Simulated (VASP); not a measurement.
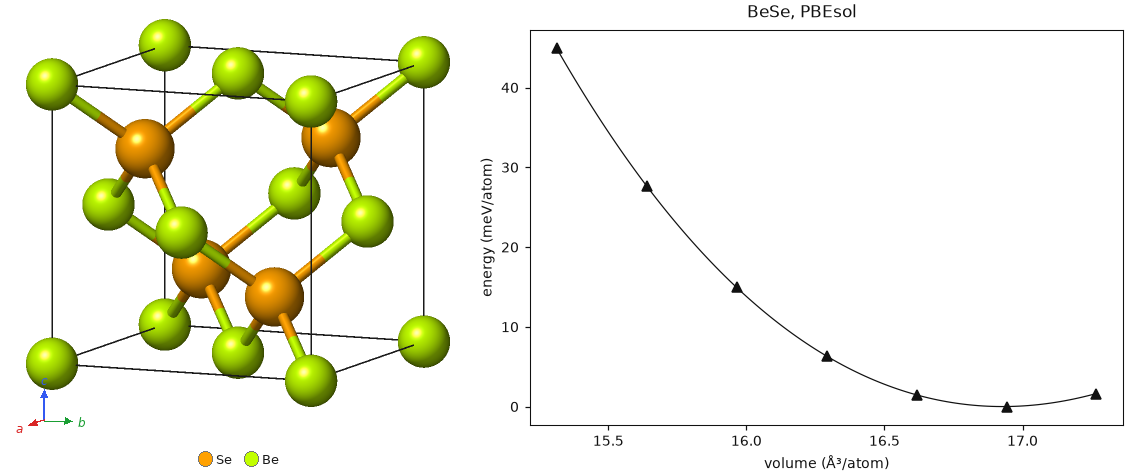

The plot gives the computed energy against volume for BeSe, space group F-43m (No. 216). The conventional cell is drawn beside the plot.

Structure:
```xyz
2
Lattice="0.0000 2.5350 2.5350 2.5350 0.0000 2.5350 2.5350 2.5350 0.0000" Properties=species:S:1:pos:R:3 pbc="T T T"
Se    3.8025    3.8025    3.8025
Be    0.0000    0.0000    0.0000
```

Computed with VASP 6.6.1: plane-wave DFT, no spin polarisation; energies at scaled volumes of the given cell, shape and fractions fixed, counted from the fit's minimum, third-order Birch-Murnaghan fit. Level: PBEsol.

- k mesh: 9×9×9
- occupations: Fermi–Dirac
- smearing width: 0.05 eV
- potentials: VASP PAW PBE potentials, recommended
- wave cutoff: 520 eV

This calculation gives: equilibrium volume 16.93 Å³/atom and bulk modulus 79.4 GPa.

Now Be is replaced by Zn on all its sites, which gives ZnSe in the same structure. The second calculation uses k mesh 8×8×8. What happens?

The equilibrium volume rises from 16.93 to 22.44 Å³/atom (+33 %) and the bulk modulus falls from 79.4 to 65.0 GPa (−18 %).

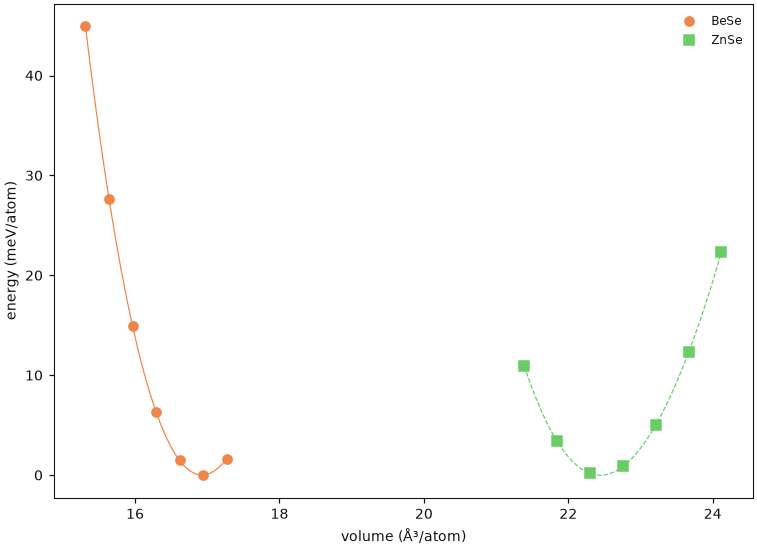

The two results together.

V0 and the bulk modulus come from third-order Birch–Murnaghan fits.

Wall times with 2 atoms in the input: PBEsol single point (2 runs), 14 to 34 s each; PBEsol equation of state (14 runs), 10 s to 3.9 min each. They ran on one MPI rank of AMD EPYC 7R13 (Zen 3) or AMD EPYC 7R43 (Zen 3). Launch command: `mpirun -np 1 vasp_std > vasp.out`. The times give a sense of scale, and aren't a controlled comparison. The hosts were shared with other jobs, which can slow a run.
